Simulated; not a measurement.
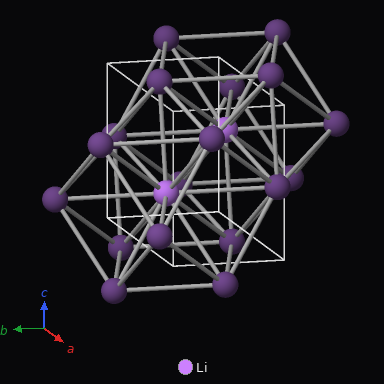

This ball-and-stick model is shown from a general direction. One conventional unit cell is framed, with atoms on its boundary repeated. Atoms of adjacent cells appear where they bond to atoms in the box, in fainter colours.

What structure is drawn here?

- The element is lithium.
- Space group: P6_3/mmc (No. 194). Lattice: primitive hexagonal.
- This arrangement goes by the name hexagonal close-packed (Mg type).
- The cell holds two atoms.
- With the cut-offs used for the sticks, the coordination is Li 12.

Origin of the cell: a measured structure from the Crystallography Open Database. Earlier steps of the study may have refined or changed the cell and positions. It was run through an electronic-structure code as a DFT input.

The PBE+D3(BJ) single point behind this (18 atoms in its input) took 1.9 s of wall time on 4 threads (processor not recorded). The program was a development build.
